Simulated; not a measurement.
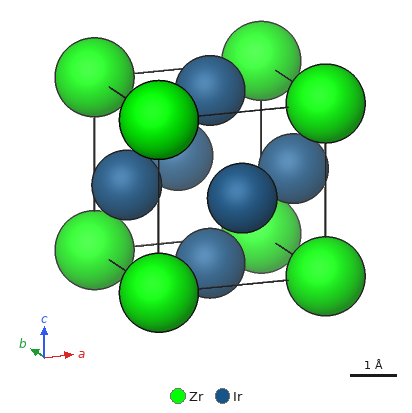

The image is a spheres-only drawing of a crystal, viewed slightly off an axis. Thin lines show the conventional unit cell, with boundary atoms drawn in all their periodic places.

Cell constants: a = 3.887 Å, b = 3.887 Å, c = 3.887 Å, α = 90.00°, β = 90.00°, γ = 90.00°.

**What is the chemical formula?**

ZrIr3. The cell holds 1 Zr, 3 Ir, counting shared atoms by their share.

**Which of the 230 space groups is it?**

Pm-3m (No. 221), with Zr on 1a and Ir on 3c.

**Which known structure type is this?**

Cu₃Au (L1₂) type.

Starting structure: a structure as deposited in the Crystallography Open Database. The cell was then strained or its atoms displaced on purpose. It went into a calculation with the program.

At this level of theory the run's own cell isn't at rest (compressed, at 6 GPa), so its distances can differ from those at equilibrium, the more so the softer the solid.

The run behind this (4 atoms in its input) took 27 s (wall time) on one thread of Intel Xeon Platinum 8259CL (Skylake/Cascade Lake), with a peak memory of 0.81 GiB. The host was shared, and the program was a development build.
